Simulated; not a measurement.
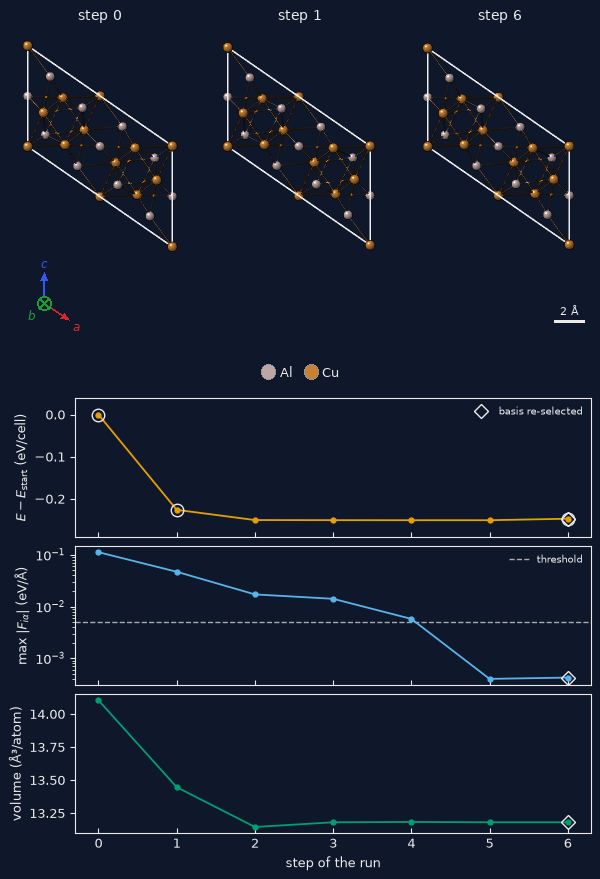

Frames of a relaxation of solid AlCu (set up in P-1), marked on the history of the run. The picture is a ball-and-stick view of the larger cell on standard axes (2 times the calculation's cell), seen along the b axis.

Case: relaxed again under DFT LDA, scalar-relativistic, plane waves, PAW.

Computed with an electronic-structure code, DFT LDA, scalar-relativistic, plane waves, PAW. Settings: plane-wave cutoff 420 eV; k-point mesh 10 × 6 × 6; occupations gaussian; smearing width 0.1 eV; no spin polarisation; cell and atoms relaxed; force threshold 0.005 eV/Å; at most 50 steps.

> What happens along the run?

The largest moves relative to the cell, 0.010 Å, are those of Al atoms. By element the largest moves are Al 0.010 Å, Cu 0.009 Å. The volume changes by −6.5 %, with a 12.087 → 11.829 Å (−2.1 %), b 4.104 → 4.014 Å (−2.2 %), c 6.919 → 6.758 Å (−2.3 %). Among the contacts that change: Al–Cu 2.806 → 2.726 Å, Al–Cu 2.695 → 2.620 Å, Cu–Cu 2.659 → 2.590 Å, Al–Cu 2.612 → 2.546 Å. The space group stays P-1 (No. 2). After 5 accepted moves (6 points after the start) the energy has fallen by 0.247 eV per cell of the calculation. The largest force component goes from 0.11 to 0.00042 eV/Å. The pressure goes from −7.95 to −0.02 GPa. The SCF was repeated once at an unchanged geometry on a basis and grid sized afresh for the cell, which shifted the energy by 3.5 meV per cell of the calculation at most. The run took 7.7 min on 2 threads of Arm Neoverse V1, on a shared host, peak memory 1.3 GiB. From step 0 to 1: volume −4.7 %, energy −0.226 eV per cell of the calculation. From step 1 to 6: volume −2.0 %, energy −21.1 meV per cell of the calculation.

| step | E − E(0), meV/atom | largest force component, eV/Å | pressure, GPa | volume, Å³/atom | note |
| --- | --- | --- | --- | --- | --- |
| 0 | 0.00 | 0.1124 | -7.95 | 14.104 |  |
| 1 | -22.60 | 0.0470 | -2.62 | 13.447 |  |
| 2 | -25.02 | 0.0171 | 0.37 | 13.145 |  |
| 3 | -25.05 | 0.0141 | 0.00 | 13.181 |  |
| 4 | -25.06 | 0.0058 | -0.02 | 13.183 |  |
| 5 | -25.06 | 0.0004 | 0.00 | 13.181 |  |
| 6 | -24.71 | 0.0004 | -0.02 | 13.181 | same geometry, new basis |
